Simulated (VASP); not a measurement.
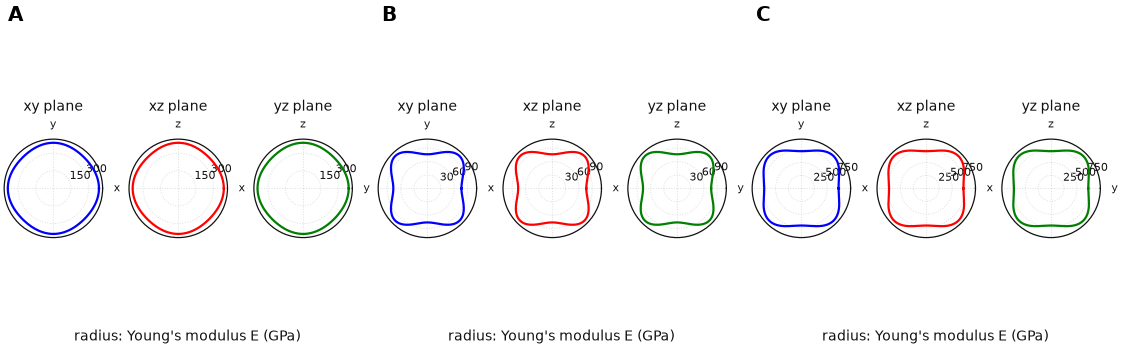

Each panel shows the Young's modulus as a function of direction in the xy, xz and yz planes for one of these solids: BN, F-43m (No. 216), 6.0 Å³/atom; BeTe, F-43m (No. 216), 22.7 Å³/atom; W, Im-3m (No. 229), 16.2 Å³/atom.

Calculation (VASP 6.6.1): plane-wave DFT, no spin polarisation; elastic constants in Voigt order on the axes of the given cell. Level: PBE.

### Which panel belongs to which solid?

A is W (E along x, y, z: 388, 388, 388 GPa); B is BeTe (E along x, y, z: 76.3, 76.3, 76.3 GPa); C is BN (E along x, y, z: 719, 719, 719 GPa).

Cost: 3 timed runs behind this took 41 s to 18 min of wall time each, on 1 to 4 MPI ranks of various AMD EPYC and Intel Xeon processors. The hosts were shared, so the times are rough.
